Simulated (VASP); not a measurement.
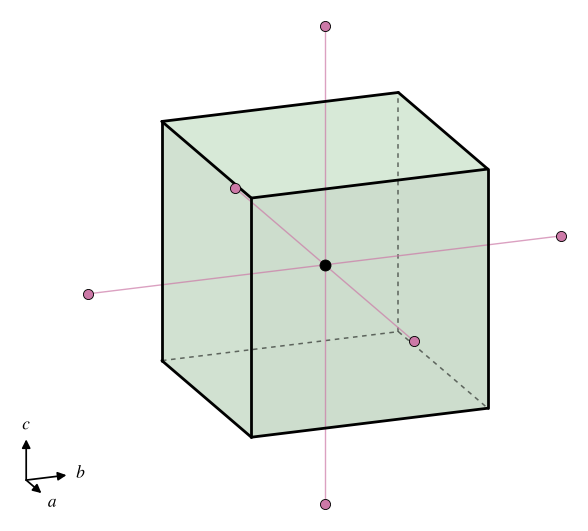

For Cu2O, the geometry relaxed with VASP Kohn-Sham DFT of a periodic cell, AM05, VASP PAW PBE potentials, recommended (VASP): the Wigner–Seitz cell of the crystal's lattice, with lines to the lattice points that define its faces. Geometry calculated from the standardised cell; symmetry tolerance 0.002 Å.

a = 4.237 Å, b = 4.237 Å, c = 4.237 Å, α = 90.00°, β = 90.00°, γ = 90.00°; lattice centring P.

Which of Fedorov's five parallelohedra is it?

A parallelepiped: 6 faces (6 with 4 edges), 12 edges, 8 vertices. Its volume is that of the primitive cell, 76.0 Å³.

Which lattice vectors do the faces bisect?

```
example  length (Å)  faces  edges of each  area (Å²)
      a        4.24      6              4       17.9
```

The AM05 cell relaxation behind this (6 atoms in its input) took 88 s (wall time) on one MPI rank of Intel Xeon 6975P-C (Granite Rapids). Launch command: `mpirun -np 1 vasp_std > vasp.out`. The host was shared with other jobs, which can slow a run.
